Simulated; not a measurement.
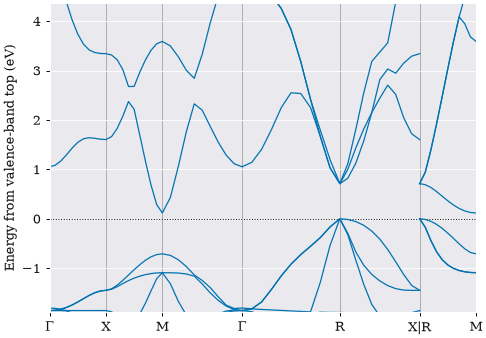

Band structure. Energies are counted from the top of the valence band.

Question: Which of these calculations gave it?
A. TiO$_{2}$, space group P4_2/mnm, 6 atoms in the cell; HSE06
B. Cu$_{3}$N, space group Pm-3m (No. 221), 4 atoms in the cell; PBE
C. LiNbO$_{3}$, space group R3c (No. 161), 10 atoms in the cell, LiNbO3 type type; r2SCAN
D. HfS$_{2}$, space group P-3m1, 3 atoms in the cell, hydrostatic strain +0.8%; r2SCAN

Answer: B. The bands leave a gap. The gap along this path is 0.12 eV and indirect, from the valence-band top at R to the conduction-band bottom at M; the smallest direct gap is 0.65 eV, between R and M. Three bands meet at the valence-band top at R: it is triply degenerate (spin aside). The top valence band spans 1.8 eV and the lowest conduction band 2.6 eV. A simple cubic lattice: the path Γ–X–M–Γ–R–X|R–M runs through the special points of its Brillouin zone.

Computed with an electronic-structure code: DFT, PBE, plane waves, PAW, no spin polarisation, 6×6×6 k mesh, 420 eV cutoff, Fermi-Dirac smearing of 0.02 eV.

Wall-clock times: PBE band structure (4 atoms), 2 s; r2SCAN single point (2 runs, 3 to 10 atoms), 4.5 to 5.5 s each; HSE06 single point (6 atoms), 44 s. They ran on 4 threads of various AMD EPYC, Arm Neoverse and Intel Xeon processors. This isn't a like-for-like benchmark. The hosts were shared with other jobs. The program was a development build.
